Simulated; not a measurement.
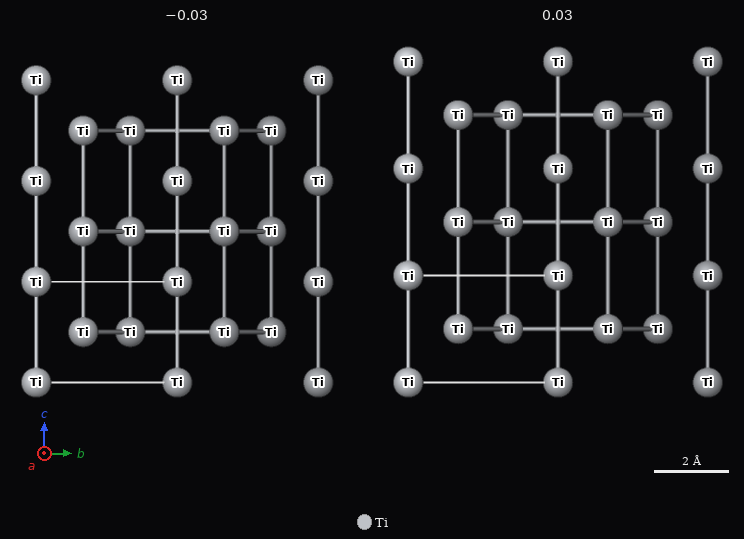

A crystal of Ti (set up in P6/mmm), under equal strain along all axes (cell held, atoms fixed by symmetry), with energies (extrapolated to zero smearing) counted from the relaxed crystal, which is the row at zero. The picture shows the first and the last member. A ball-and-stick model of the cell of the calculation, repeated 1 × 2 × 3 with one cell outlined, seen along the a axis.

Computed with an electronic-structure code: DFT PBE, scalar-relativistic, plane waves, PAW. Settings: plane-wave cutoff 420 eV; k-point mesh 12 × 12 × 14; occupations gaussian; smearing width 0.1 eV; no spin polarisation.

```
strain  energy (meV/atom)  a (Å)  c (Å)
 −0.03              52.58  4.442  2.747
 −0.02              22.74  4.488  2.776
 −0.01               5.52  4.534  2.804
   0.0               0.00  4.580  2.832
  0.01                  ?      ?      ?
  0.02              20.58  4.671  2.889
  0.03              45.08  4.717  2.917
```

**One row is withheld. What does the calculation give there?**

A parabola through three neighbouring rows (0.0, 0.02, 0.03) gives, with Lagrange weights, (0.3333)(0.00) + (1.0000)(20.58) + (−0.3333)(45.08) = 5.55 meV/atom. The calculation gives 5.29 meV/atom (a = 4.625 Å, c = 2.860 Å). The estimate is 0.26 meV/atom too high. From the first member to the last: Ti–Ti 2.909 → 3.089 Å, Ti–Ti 2.747 → 2.917 Å, Ti–Ti 2.565 → 2.723 Å.

The whole series:

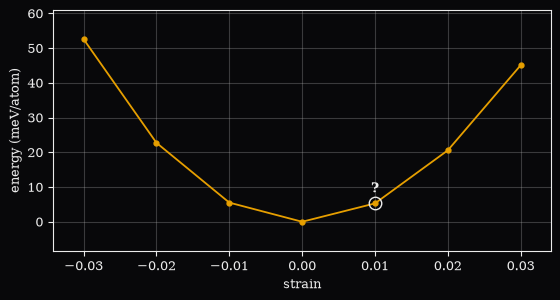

Timing: 7 of the runs behind this (PBE single point; inputs of 3 atoms) needed 13 to 15 s of wall time each (median 14 s), on one thread (processor not recorded). The program was a development build.
